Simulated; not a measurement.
# W2C (010): surface energy and levels, part 2 of 4

This session takes W2C and sets out to find the bulk's equilibrium cell, then cut the (010) surface, relax it and get its surface energy and levels.

DFT PBE, scalar-relativistic, plane waves, PAW.

### Step 3. The relaxation

input.yaml

```yaml
crystal:
  lattice:
    - [4.756322, 0.0, 0.0]
    - [0.0, 6.111034, 0.0]
    - [0.0, 0.0, 5.237265]
  atoms:
    - { symbol: W, position: [0.244805, 0.12358, 0.081187] }
    - { symbol: W, position: [0.744805, 0.37642, 0.918813] }
    - { symbol: W, position: [0.255195, 0.37642, 0.581187] }
    - { symbol: W, position: [0.755195, 0.12358, 0.418813] }
    - { symbol: W, position: [0.244805, 0.87642, 0.581187] }
    - { symbol: W, position: [0.744805, 0.62358, 0.418813] }
    - { symbol: W, position: [0.255195, 0.62358, 0.081187] }
    - { symbol: W, position: [0.755195, 0.87642, 0.918813] }
    - { symbol: C, position: [0.5, 0.12175, 0.75] }
    - { symbol: C, position: [0.0, 0.37825, 0.25] }
    - { symbol: C, position: [0.5, 0.87825, 0.25] }
    - { symbol: C, position: [0.0, 0.62175, 0.75] }
basis:
  ecutwfc: 420
kpoints:
  mp_grid: { grid: [8, 6, 8] }
hamiltonian:
  xc: pbe
scf:
  occupations: { method: gaussian, width: 0.1 }
output:
  forces: true
  stress: true
  eigenvalues: true
  write_density: true
  write_potential: true
  elf: true
  volumetric_format: npy
relax:
  adjacent_minimum: "off"
  f_tol: 0.005
  max_steps: 80
  cell: { stress_tol: 0.05 }
```

On the command line:

```
> dft run input.yaml --threads 4 --pin off --max-ram 10240MiB --backend cpu --events-out ev --progress --plain --runs-dir out
```

Standard output:

```text
Warning: RAYON_NUM_THREADS=4 ignored (pool sized by the plan → 4); use --threads N
Engine: dft, aarch64-unknown-linux-gnu
Pseudopotentials: kind: paw
Pseudopotential: W, paw, valence charge 14, recommended cutoff 420 eV (normal), W.paw
Pseudopotential: C, paw, valence charge 4, recommended cutoff 420 eV (normal), C.paw
Functional definition: PBE
  parameter kappa = 0.804
  parameter beta = 0.06672455060314922
  exchange = pbe_x(kappa = kappa, mu = beta*pi^2/3)
  correlation = pbe_c(beta = beta)
Crystal: 12 atoms, lattice volume = 152.227 Å³
Basis set: ecut = 420 eV, 2959 PW (Γ), exchange–correlation on 64×90×72 points (8 copies of the dense FFT grid, shifted against one another)
Bands: 77, of which v1, the nominal top of the filled ones, is band 64 counted from 1 (63 counted from 0)
Symmetry: 8 space group operations
Space group: Pbcn (ITA 60), of the structure as read, at distance tolerance 5.3e-5 Å
k-points: 100 of 384
Non-local potential: W, projectors of the file, l = 0: 3, l = 1: 2, l = 2: 2, l = 3: 1
Non-local potential: C, projectors of the file, l = 0: 2, l = 1: 2, l = 2: 1
PAW form: soft (Blöchl's): semilocal exchange-correlation on the pseudo side does not see the compensation charge
PAW one-centre angular grid: W, 590 points (default); XC on 64 Gauss nodes
PAW one-centre angular grid: C, 110 points (default); XC on 64 Gauss nodes
Initial density: superposition of atomic densities (neutral atoms: chi_scale 0, normalization atom), corrected by the library's trained network
Initial wavefunctions: pseudopotential atomic-orbital guess
Functional: x = pbe(κ = 0.804, μ = 0.2195149727645171), c = pbe(β = 0.06672455060314922)
SCF iter   1: F=—  HF=-84082.748001 eV  |F-HF|=—  |Δ(HF+E_count)|=         —  Δρ=5.74e-3  dr2=2.38e-2  ethr=1.77e-3  ⟨swp⟩=5.8  Hψ=28841  notcnv=0  defer=1
preconditioner: auto → Kerker (q_TF=auto, 2.651 Å⁻¹)  [metal: Δε(μ)=0.002 eV  Ē_g=6.927 eV  σ=0.100 eV  W_gap=0.01  n_scr=44 (ndim 8)  ℏωp=24.1 eV  f_vac=0.000  D(μ)=5.73/eV (n_scr^D=38)]
SCF iter   2: F=—  HF=-84082.749338 eV  |F-HF|=—  |Δ(HF+E_count)|=   1.34e-3  Δρ=3.31e-3  dr2=7.86e-3  ethr=1.86e-5  ⟨swp⟩=2.2  Hψ=11381  notcnv=0  defer=1
SCF iter   3: F=—  HF=-84082.751060 eV  |F-HF|=—  |Δ(HF+E_count)|=   1.72e-3  Δρ=3.57e-4  dr2=1.48e-4  ethr=6.14e-6  ⟨swp⟩=2.0  Hψ=9765  notcnv=0  defer=1
SCF iter   4: F=—  HF=-84082.751067 eV  |F-HF|=—  |Δ(HF+E_count)|=   7.25e-6  Δρ=7.35e-5  dr2=8.42e-6  ethr=1.15e-7  ⟨swp⟩=2.0  Hψ=10151  notcnv=0  defer=1
SCF iter   5: F=—  HF=-84082.750987 eV  |F-HF|=—  |Δ(HF+E_count)|=   7.99e-5  Δρ=1.58e-5  dr2=4.06e-7  ethr=6.58e-9  ⟨swp⟩=2.0  Hψ=9690  notcnv=0  defer=1
SCF iter   6: F=-84082.750987 eV  HF=-84082.750987 eV  |F-HF|=4.67e-9  |Δ(HF+E_count)|=   2.92e-8  Δρ=2.83e-6  dr2=1.32e-8  ethr=7.81e-11  ⟨swp⟩=14.4  Hψ=53860  notcnv=0
SCF 1 converged in 6 iterations: F = -84082.750987 eV  dr2 = 1.32e-8
relax step   1: F+E_penalty+E_count = -84082.75098694 eV  Δ(F+E_penalty+E_count) = +0.000e0 eV  max|allowed force component| = 1.321e-2 eV/Å  Δτ_max = 0.0000 Å  P = -2.133 GPa  Ω = 152.227 Å³  (6 SCF iters, dr2 threshold 1.00e-7 eV, accepted)
Crystal: 12 atoms, lattice volume = 150.274 Å³
Basis set: ecut = 420 eV, 2951 PW (Γ), exchange–correlation on 64×90×72 points (8 copies of the dense FFT grid, shifted against one another)
Initial density: handed on by an earlier stage of this run
Initial wavefunctions: those handed on with the density
iter 1 solved again at ethr=6.82e-6 eV; its pass at ethr=3.10e-3 eV (dr2=8.73e-3 eV) is discarded
SCF iter   1: F=—  HF=-84082.754774 eV  |F-HF|=—  |Δ(HF+E_count)|=         —  Δρ=2.20e-3  dr2=9.15e-3  ethr=6.82e-6  ⟨swp⟩=1.0  Hψ=33417  notcnv=0
preconditioner: auto → Kerker (q_TF=auto, 2.656 Å⁻¹)  [metal: Δε(μ)=0.003 eV  Ē_g=7.007 eV  σ=0.100 eV  W_gap=0.02  n_scr=44 (ndim 8)  ℏωp=24.2 eV  f_vac=0.000  D(μ)=5.79/eV (n_scr^D=42)]
SCF iter   2: F=—  HF=-84082.752948 eV  |F-HF|=—  |Δ(HF+E_count)|=   1.83e-3  Δρ=1.02e-3  dr2=1.97e-3  ethr=6.82e-6  ⟨swp⟩=2.0  Hψ=9419  notcnv=0
SCF iter   3: F=—  HF=-84082.752434 eV  |F-HF|=—  |Δ(HF+E_count)|=   5.13e-4  Δρ=2.08e-4  dr2=7.20e-5  ethr=1.54e-6  ⟨swp⟩=2.0  Hψ=10767  notcnv=0
SCF iter   4: F=—  HF=-84082.752355 eV  |F-HF|=—  |Δ(HF+E_count)|=   7.91e-5  Δρ=2.43e-5  dr2=7.85e-7  ethr=5.62e-8  ⟨swp⟩=2.0  Hψ=10506  notcnv=0
iter 5 did not close the SCF: its close was put off for the readings that it lacked (scf_convergence_deferred on its scf_iter line)
SCF iter   5: F=-84082.752355 eV  HF=-84082.752355 eV  |F-HF|=1.16e-8  |Δ(HF+E_count)|=   3.48e-9  Δρ=5.54e-6  dr2=3.72e-8  ethr=6.13e-10  ⟨swp⟩=2.1  Hψ=11376  notcnv=0
SCF iter   6: F=-84082.752355 eV  HF=-84082.752355 eV  |F-HF|=5.97e-10  |Δ(HF+E_count)|=   1.78e-9  Δρ=9.85e-7  dr2=1.47e-9  ethr=2.91e-11  ⟨swp⟩=6.5  Hψ=47952  notcnv=0
SCF 2 converged in 6 iterations: F = -84082.752355 eV  dr2 = 1.47e-9
relax step   2: F+E_penalty+E_count = -84082.75235527 eV  Δ(F+E_penalty+E_count) = -1.368e-3 eV  max|allowed force component| = 5.843e-2 eV/Å  Δτ_max = 0.0067 Å  P = +2.144 GPa  Ω = 150.274 Å³  energy of the carried Pulay correction = +2.539e-3 eV  (6 SCF iters, dr2 threshold 1.20e-6 eV, rejected (line search))
Crystal: 12 atoms, lattice volume = 151.325 Å³
iter 1 solved again at ethr=2.05e-6 eV; its pass at ethr=3.10e-3 eV (dr2=2.63e-3 eV) is discarded
SCF iter   1: F=—  HF=-84082.759432 eV  |F-HF|=—  |Δ(HF+E_count)|=         —  Δρ=1.20e-3  dr2=2.54e-3  ethr=2.05e-6  ⟨swp⟩=2.0  Hψ=33432  notcnv=0
preconditioner: auto → Kerker (q_TF=auto, 2.653 Å⁻¹)  [metal: Δε(μ)=0.005 eV  Ē_g=6.952 eV  σ=0.100 eV  W_gap=0.03  n_scr=44 (ndim 8)  ℏωp=24.1 eV  f_vac=0.000  D(μ)=5.77/eV (n_scr^D=42)]
SCF iter   2: F=—  HF=-84082.758935 eV  |F-HF|=—  |Δ(HF+E_count)|=   4.97e-4  Δρ=5.91e-4  dr2=5.97e-4  ethr=1.98e-6  ⟨swp⟩=2.0  Hψ=9413  notcnv=0
SCF iter   3: F=—  HF=-84082.758774 eV  |F-HF|=—  |Δ(HF+E_count)|=   1.61e-4  Δρ=1.23e-4  dr2=2.76e-5  ethr=4.67e-7  ⟨swp⟩=2.0  Hψ=10623  notcnv=0
SCF iter   4: F=—  HF=-84082.758694 eV  |F-HF|=—  |Δ(HF+E_count)|=   7.97e-5  Δρ=1.64e-5  dr2=4.00e-7  ethr=2.16e-8  ⟨swp⟩=2.0  Hψ=10542  notcnv=0
SCF iter   5: F=—  HF=-84082.758695 eV  |F-HF|=—  |Δ(HF+E_count)|=   5.77e-7  Δρ=3.78e-6  dr2=1.71e-8  ethr=3.13e-10  ⟨swp⟩=2.0  Hψ=11070  notcnv=0
SCF iter   6: F=—  HF=-84082.758695 eV  |F-HF|=—  |Δ(HF+E_count)|=   1.53e-9  Δρ=5.29e-7  dr2=3.61e-10  ethr=1.34e-11  ⟨swp⟩=2.0  Hψ=11187  notcnv=0
SCF iter   7: F=-84082.758695 eV  HF=-84082.758695 eV  |F-HF|=4.37e-11  |Δ(HF+E_count)|=  2.91e-11  Δρ=8.19e-8  dr2=7.95e-12  ethr=1.00e-12  ⟨swp⟩=7.1  Hψ=37910  notcnv=0
SCF 3 converged in 7 iterations: F = -84082.758695 eV  dr2 = 7.95e-12
relax step   3: F+E_penalty+E_count = -84082.75869483 eV  Δ(F+E_penalty+E_count) = -7.708e-3 eV  max|allowed force component| = 6.517e-3 eV/Å  Δτ_max = 0.0021 Å  P = -0.165 GPa  Ω = 151.325 Å³  energy of the carried Pulay correction = +1.168e-3 eV  (7 SCF iters, accepted)
[... 13 lines left out ...]
relax step   4: F+E_penalty+E_count = -84082.75883705 eV  Δ(F+E_penalty+E_count) = -1.422e-4 eV  max|allowed force component| = 3.842e-3 eV/Å  Δτ_max = 0.0003 Å  P = +0.001 GPa  Ω = 151.250 Å³  energy of the carried Pulay correction = +1.266e-3 eV  (6 SCF iters, accepted)
Initial wavefunctions: pseudopotential atomic-orbital guess (no wavefunctions were taken with the density)
iter 1 solved again at ethr=6.94e-9 eV; its pass at ethr=3.10e-3 eV (dr2=8.89e-6 eV) is discarded
SCF iter   1: F=—  HF=-84082.757673 eV  |F-HF|=—  |Δ(HF+E_count)|=         —  Δρ=2.63e-5  dr2=1.75e-7  ethr=6.94e-9  ⟨swp⟩=4.1  Hψ=54439  notcnv=0
preconditioner: auto → Kerker (q_TF=auto, 2.653 Å⁻¹)  [metal: Δε(μ)=0.001 eV  Ē_g=6.958 eV  σ=0.100 eV  W_gap=0.01  n_scr=44 (ndim 8)  ℏωp=24.2 eV  f_vac=0.000  D(μ)=5.77/eV (n_scr^D=42)]
SCF iter   2: F=—  HF=-84082.757598 eV  |F-HF|=—  |Δ(HF+E_count)|=   7.50e-5  Δρ=1.42e-5  dr2=4.37e-8  ethr=1.37e-10  ⟨swp⟩=2.0  Hψ=10857  notcnv=0
SCF iter   3: F=—  HF=-84082.757598 eV  |F-HF|=—  |Δ(HF+E_count)|=   4.48e-8  Δρ=1.08e-6  dr2=4.72e-10  ethr=3.42e-11  ⟨swp⟩=2.9  Hψ=15408  notcnv=0
iter 4 did not close the SCF: its close was put off for the readings that it lacked (scf_convergence_deferred on its scf_iter line)
SCF iter   4: F=-84082.757598 eV  HF=-84082.757598 eV  |F-HF|=2.91e-11  |Δ(HF+E_count)|=  2.91e-10  Δρ=1.08e-7  dr2=9.82e-12  ethr=1.00e-12  ⟨swp⟩=2.0  Hψ=9266  notcnv=0
iter 5 did not close the SCF: its close was put off for the readings that it lacked (scf_convergence_deferred on its scf_iter line)
SCF iter   5: F=-84082.757598 eV  HF=-84082.757598 eV  |F-HF|=4.37e-11  |Δ(HF+E_count)|=  5.82e-11  Δρ=2.68e-8  dr2=1.12e-12  ethr=1.00e-12  ⟨swp⟩=1.0  Hψ=7700  notcnv=0
iter 6 did not close the SCF: its close was put off for the readings that it lacked (scf_convergence_deferred on its scf_iter line)
SCF iter   6: F=-84082.757598 eV  HF=-84082.757598 eV  |F-HF|=4.37e-11  |Δ(HF+E_count)|=  1.46e-11  Δρ=8.30e-9  dr2=9.69e-14  ethr=1.00e-12  ⟨swp⟩=1.0  Hψ=7700  notcnv=0
iter 7 did not close the SCF: its close was put off for the readings that it lacked (scf_convergence_deferred on its scf_iter line)
SCF iter   7: F=-84082.757598 eV  HF=-84082.757598 eV  |F-HF|=4.37e-11  |Δ(HF+E_count)|=    0.00e0  Δρ=4.78e-9  dr2=4.63e-14  ethr=1.00e-12  ⟨swp⟩=1.0  Hψ=7700  notcnv=0
SCF iter   8: F=-84082.757598 eV  HF=-84082.757598 eV  |F-HF|=5.82e-11  |Δ(HF+E_count)|=  2.91e-11  Δρ=9.11e-10  dr2=1.22e-15  ethr=1.00e-12  ⟨swp⟩=3.0  Hψ=21547  notcnv=0
SCF 5 converged in 8 iterations: F = -84082.757598 eV  dr2 = 1.22e-15
relax step   5: F+E_penalty+E_count = -84082.75759848 eV  Δ(F+E_penalty+E_count) = +1.239e-3 eV  max|allowed force component| = 3.841e-3 eV/Å  Δτ_max = 0.0000 Å  P = -0.007 GPa  Ω = 151.250 Å³  stress off target by 2.04e-2 GPa  SCF on the basis re-selected at this cell (its energy is not comparable with the rows above)  (8 SCF iters)
basis re-selected at this cell: Δ(F+E_penalty+E_count) = +1.239e-3 eV, ΔP = -0.008 GPa vs the last step (what re-selecting the basis moved, of the pressure what is left beyond the Pulay correction that the steps carried, after the strain that the cell walked since its last selection, with what the two solves' SCF thresholds leave and, on support functions, any second-order correction that the steps lacked; it is no measure of the basis error at this ecutwfc). This SCF's stress stands 2.04e-2 GPa from its target on what of the cell is left free (relax.cell.stress_tol is 5.00e-2 GPa) and its largest allowed force component is 3.84e-3 eV/Å (relax.f_tol is 5.00e-3 eV/Å): within both
SCF converged after 8 iterations
Free energy (F): -84082.757598 eV
Harris-Foulkes:  -84082.757598 eV  (|F-HF|=5.82e-11)
Internal energy: -84082.728733 eV  (E = F + TS)
E sigma→0 (E₀):  -84082.743166 eV
Entropy (-TS):   -0.028866 eV (-2.405 meV/atom)
Fermi energy:    21.364643 eV
--- Per-component energies (eV) ---
  E_band       = -660.968613
  E_kinetic    = 3970.628984
  E_local      = -5363.581706  (includes V_loc(G=0)·N_el)
  E_nonlocal   = 106.873029
  E_hartree    = 1903.353852
  E_xc         = -2332.762531
  E_vxc        = -2155.336909  (∫ρ·V_xc dr)
  E_paw        = -68895.901248  (= ΣΔE_a)
  E_vpaw       = -1026.259221  (= ΣTr[D̂ρ^β])
  E_aug_tail   = -0.000494  (compensation charges beyond the density's cutoff)
  E_ewald      = -13471.338619
  E_smearing   = -0.028866  (= −TS)
  E_closure    = 0.000000  (closes the sum)
  Σ components = -84082.757598   (vs F -84082.757598, Δ=0.00e0)
--- Forces (eV/Å), atoms counted from 1 ---
  atom   1  W      0.00339292    -0.00135056    -0.00088691
  atom   2  W      0.00339292     0.00135056     0.00088691
  atom   3  W     -0.00339292     0.00135056    -0.00088691
  atom   4  W     -0.00339292    -0.00135056     0.00088691
  atom   5  W      0.00339292     0.00135056    -0.00088691
  atom   6  W      0.00339292    -0.00135056     0.00088691
  atom   7  W     -0.00339292    -0.00135056    -0.00088691
  atom   8  W     -0.00339292     0.00135056     0.00088691
  atom   9  C      0.00000000    -0.00384073     0.00000000
  atom  10  C     -0.00000000     0.00384073     0.00000000
  atom  11  C     -0.00000000     0.00384073    -0.00000000
  atom  12  C      0.00000000    -0.00384073    -0.00000000
  max |Σ_I F_I| component: 9.11e-18 eV/Å
--- Stress (GPa, compression-positive) ---
       -0.001164       0.000000       0.000000
        0.000000      -0.020403       0.000000
        0.000000       0.000000       0.000643
  P = ⅓ Tr σ = -0.0070 GPa (-0.070 kbar)
--- Band table (eV; the first three rows and the last of 100) ---
  k-point 0: bands = ["-53.2092", "-53.1545", "-53.1520", "-53.1505", "-53.1373", "-53.1297", "-53.1288", "-53.1265", "-18.0597", "-17.8893", "-17.7406", "-17.7389", "-17.6885", "-17.6821", "-17.6423", "-17.5684", "-17.5678", "-17.5448", "-17.4752", "-17.4424", "-17.4002", "-17.3961", "-17.3850", "-17.3831", "-17.3735", "-17.2384", "-17.1939", "-17.1718", "-17.1516", "-17.0733", "-17.0550", "-16.9974", "6.5897", "8.7719", "8.8266", "9.4339", "12.8157", "12.9588", "13.7512", "14.2612", "15.0702", "15.0938", "15.2953", "15.3282", "15.9801", "16.2816", "16.3425", "16.3870", "16.6403", "16.8539", "17.1808", "17.8882", "17.9952", "18.0343", "18.2191", "18.2205", "19.2256", "19.5698", "19.8100", "19.8411", "20.1351", "20.2297", "20.4611", "20.6032", "20.7195", "21.8839", "21.9289", "22.6144", "22.6816", "22.9163", "23.1666", "23.9465", "24.3174", "24.3908", "24.4111", "24.4597", "24.9592"]
  k-point 1: bands = ["-53.2074", "-53.1549", "-53.1544", "-53.1507", "-53.1366", "-53.1297", "-53.1288", "-53.1262", "-18.0527", "-17.8704", "-17.7975", "-17.6969", "-17.6802", "-17.6710", "-17.6609", "-17.5782", "-17.5780", "-17.5682", "-17.4759", "-17.4199", "-17.4111", "-17.3958", "-17.3747", "-17.3665", "-17.3517", "-17.2552", "-17.2059", "-17.1606", "-17.1558", "-17.0720", "-17.0602", "-17.0004", "6.6731", "8.7418", "8.8022", "9.4167", "12.8626", "13.0666", "13.6222", "13.9614", "14.8031", "15.2965", "15.3725", "15.5916", "15.9916", "16.2548", "16.3247", "16.4191", "16.6067", "16.8144", "17.0849", "17.7975", "17.8100", "18.0272", "18.3689", "18.4873", "19.2235", "19.3074", "19.8430", "19.9113", "19.9529", "20.1353", "20.2457", "20.7674", "21.1204", "22.0988", "22.1735", "22.7292", "22.8343", "22.8631", "22.9073", "24.0189", "24.0660", "24.1719", "24.4065", "24.5311", "24.5432"]
  k-point 2: bands = ["-53.2019", "-53.1624", "-53.1540", "-53.1511", "-53.1347", "-53.1296", "-53.1289", "-53.1261", "-18.0328", "-17.8578", "-17.8181", "-17.6886", "-17.6813", "-17.6762", "-17.6273", "-17.6222", "-17.6188", "-17.5653", "-17.4501", "-17.4312", "-17.4096", "-17.3944", "-17.3698", "-17.3278", "-17.3041", "-17.2916", "-17.2421", "-17.1837", "-17.1196", "-17.0704", "-17.0688", "-17.0094", "6.9119", "8.4987", "8.8878", "9.3636", "13.0005", "13.3455", "13.3565", "13.5192", "14.4496", "15.2606", "15.8151", "15.8570", "16.0377", "16.1416", "16.3053", "16.5293", "16.5329", "16.7167", "16.9651", "17.5251", "17.5640", "18.2622", "18.4702", "18.7671", "18.8888", "19.1926", "19.3173", "19.4981", "20.1029", "20.5030", "20.5723", "21.0749", "21.6100", "22.0390", "22.5475", "22.7112", "22.9821", "23.0619", "23.2506", "23.4157", "23.9099", "24.0681", "24.1408", "24.3211", "24.6922"]
  k-point 99: bands = ["-53.1512", "-53.1512", "-53.1512", "-53.1512", "-53.1461", "-53.1461", "-53.1461", "-53.1461", "-17.8718", "-17.8718", "-17.8718", "-17.8718", "-17.6509", "-17.6509", "-17.6509", "-17.6509", "-17.4676", "-17.4676", "-17.4676", "-17.4676", "-17.3511", "-17.3511", "-17.3511", "-17.3511", "-17.2789", "-17.2789", "-17.2789", "-17.2789", "-17.0996", "-17.0996", "-17.0996", "-17.0996", "8.4075", "8.4075", "8.4075", "8.4075", "13.8268", "13.8268", "13.8268", "13.8268", "15.1331", "15.1331", "15.1331", "15.1331", "16.1100", "16.1100", "16.1100", "16.1100", "17.5228", "17.5228", "17.5228", "17.5228", "17.9191", "17.9191", "17.9191", "17.9191", "19.3484", "19.3484", "19.3484", "19.3484", "20.3077", "20.3077", "20.3077", "20.3077", "20.6305", "20.6305", "20.6305", "20.6305", "23.3552", "23.3552", "23.3552", "23.3552", "23.8244", "23.8244", "23.8244", "23.8244", "24.0771"]
--- Relaxed structure (4 steps of the walk, 3 accepted, 1 SCFs on fresh bases) ---
  F+E_penalty+E_count = -84082.75759848 eV   max|allowed force component| = 3.841e-3 eV/Å   (the final SCF, on the basis selected at the relaxed cell)
  cell:  # Å, volume = 151.2501 Å³
    - [4.746573408010881, 0.0, 0.0]
    - [0.0, 6.09569149991038, 0.0]
    - [0.0, 0.0, 5.227482876420164]
  atoms:
    - { symbol: W, position: [0.24452824884354454, 0.12335839655884571, 0.08103637783836584] }
    - { symbol: W, position: [0.7445282488435446, 0.3766416034411542, 0.9189636221616342] }
    - { symbol: W, position: [0.2554717511564555, 0.3766416034411542, 0.5810363778383659] }
    - { symbol: W, position: [0.7554717511564554, 0.12335839655884571, 0.4189636221616342] }
    - { symbol: W, position: [0.24452824884354454, 0.8766416034411543, 0.5810363778383659] }
    - { symbol: W, position: [0.7445282488435446, 0.6233583965588457, 0.4189636221616342] }
    - { symbol: W, position: [0.2554717511564555, 0.6233583965588457, 0.08103637783836584] }
    - { symbol: W, position: [0.7554717511564554, 0.8766416034411543, 0.9189636221616342] }
    - { symbol: C, position: [0.49999999999999994, 0.12174531973942887, 0.75] }
    - { symbol: C, position: [-7.12342812159732e-21, 0.37825468026057113, 0.25] }
    - { symbol: C, position: [0.49999999999999994, 0.8782546802605711, 0.25] }
    - { symbol: C, position: [-7.12342812159732e-21, 0.6217453197394288, 0.75] }
```

It took 1.8 min on 4 threads of Arm Neoverse V1, shared host; peak memory 1.1 GiB.

Relaxation path:

| step | energy from step 1 (eV/cell) | largest force component (eV/Å) | pressure (GPa) | volume (Å³) |
| --- | --- | --- | --- | --- |
| 1 | 0.0000 | 0.0132 | -2.13 | 152.23 |
| 2 | -0.0014 | 0.0584 | 2.14 | 150.27 |
| 3 | -0.0077 | 0.0065 | -0.17 | 151.33 |
| 4 | -0.0078 | 0.0038 | 0.00 | 151.25 |
| 5 | -0.0066 | 0.0038 | -0.01 | 151.25 |

Step 1 is the start. Step 5 repeats the geometry before it on a plane-wave basis chosen anew for that cell, so its energy need not be comparable with the rows above. Step 2 was tried and not accepted.

|  | before | after | change |
| --- | --- | --- | --- |
| a (Å) | 4.756 | 4.747 | -0.2 % |
| b (Å) | 6.111 | 6.096 | -0.3 % |
| c (Å) | 5.237 | 5.227 | -0.2 % |
| volume (Å³/atom) | 12.69 | 12.60 | -0.6 % |
| shortest distance (Å) | 2.117 | 2.113 | -0.2 % |
| space group (0.01 Å) | Pbcn | Pbcn | same |

Forces and stress were held to the start's 8 operations: a distortion of lower symmetry was not tested.

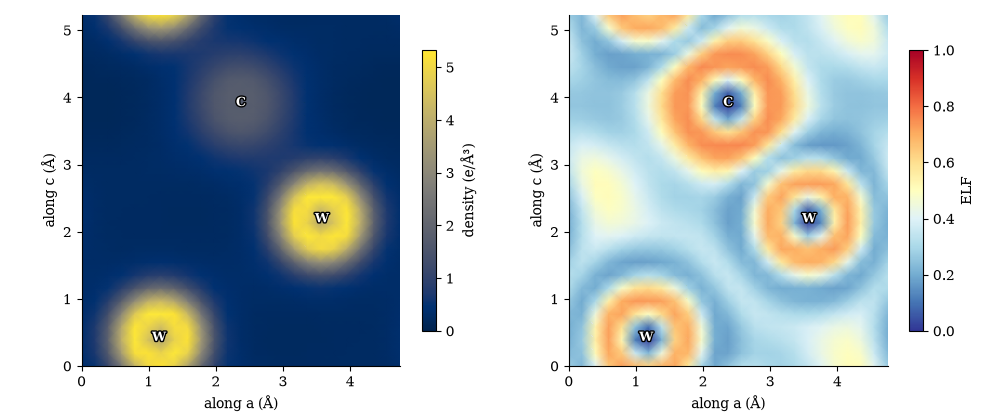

Density (left) and ELF (right) in a lattice plane of the grid's cell (edges 4.75 and 5.23 Å, at 0.122 of the third edge), which holds W and C. Only atoms in the plane are labelled. Both are smooth fields of the valence electrons: close to the nuclei they are not physical.

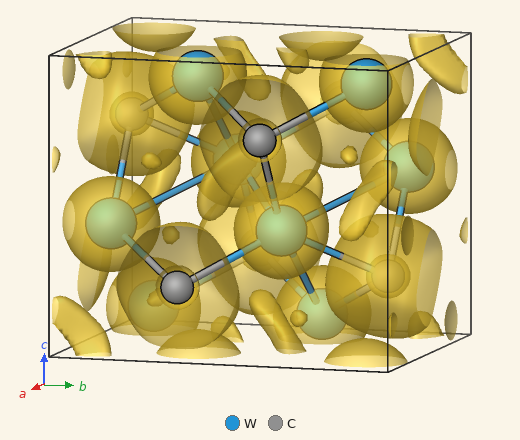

Surface of ELF = 0.47, drawn in one cell.

Maxima of ELF outside the ion cores: 0.77 in the shell around C, 0.7 Å from C; 0.53 between the atoms, 1.6 Å from W.

(Part 2 of 4 ends here.)
